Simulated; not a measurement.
```
Ba
1.0
     3.96927    0.00000    0.00000
     0.00000    3.96927    0.00000
     0.00000    0.00000    3.96927
Ba
1
Direct
  0.00000 0.00000 0.00000
```

Space group Pm-3m; a cell that goes back to a database of computed crystals (as listed there, or changed since), not necessarily the ambient phase.

Theory: Kohn-Sham DFT of a periodic cell, PBE, built-in PAW.

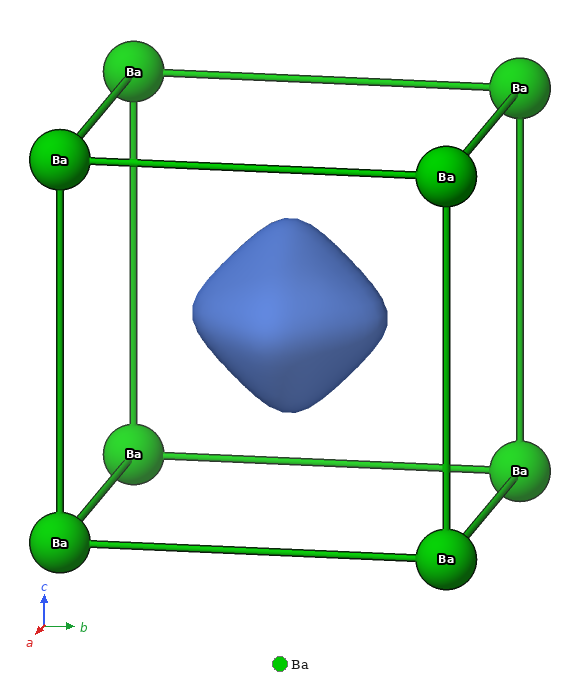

Ba. Isosurface of the electron localisation function at 0.65 (blue), seen slightly off an axis. Only the valence region is drawn (cores and ρ < 0.01 e/Å³ removed). Sticks mark near contacts.

Question: Identify the bonds, lone pairs and shells in this picture.

Answer: At this value the surface marks out one pocket between the atoms, centred on no nucleus (multi-centre or interstitial), counted in one cell of 1 atoms. Regions shared between cells count once. There are no localised bonds or lone pairs at this value. Profiles from the grid: Ba–Ba (3.97 Å): the ELF is about 0 at the midpoint: no shared electron pair shows on this line.

The PBE single point behind this took 0.82 s of wall time on 2 threads of Arm Neoverse V2, with a peak memory of 0.28 GiB. Launch command: `dft run input.yaml --threads 2 --pin off --max-ram 5120MiB --backend cpu --events-out ev --progress --plain --runs-dir out`. The host was shared, and the program was a development build.
